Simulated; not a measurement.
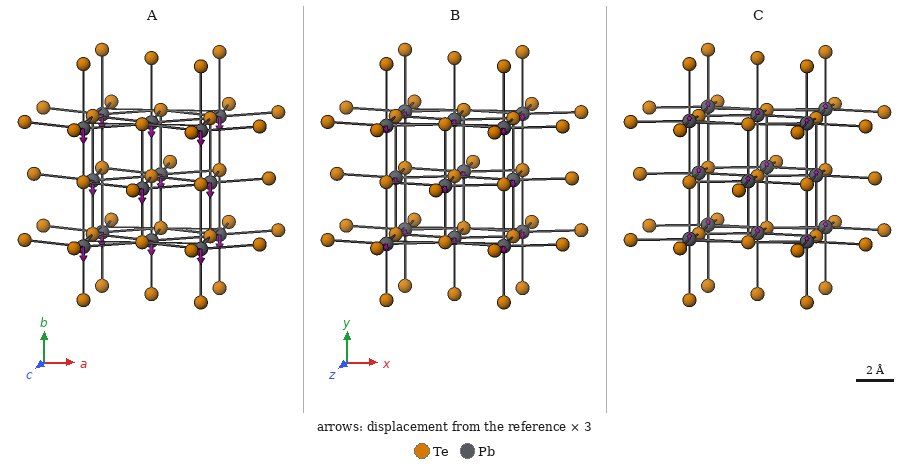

Frames of a one-coordinate scan of solid TePb (Fm-3m). The picture is a ball-and-stick view of the conventional cell (4 times the calculation's cell), seen along the c axis, with a slight tilt. Purple arrows: displacements from the reference. Lengths and directions refer to the drawn axes.

Computed with DFT PBE, scalar-relativistic, plane waves, PAW. Settings: plane-wave cutoff 420 eV; k-point mesh 8 × 8 × 8; occupations gaussian; smearing width 0.05 eV; no spin polarisation. Energies (free energies at the smearing named) are counted from the cell as listed in its source, which wasn't relaxed.

What is being scanned?

The whole Pb sublattice is shifted rigidly, along Cartesian [0 1 0], all else fixed. In the frames the displacement is −0.30 Å (A), −0.15 Å (B), 0.1125 Å (C). Their energies are 59.1 meV/cell, 9.3 meV/cell, 4.7 meV/cell.

Cost: 9 of the runs behind this (PBE single point; inputs of 2 atoms) needed 3.5 to 11 s of wall time each (median 8.8 s), on one thread of Arm Neoverse V1. The hosts were shared, and the program was a development build.
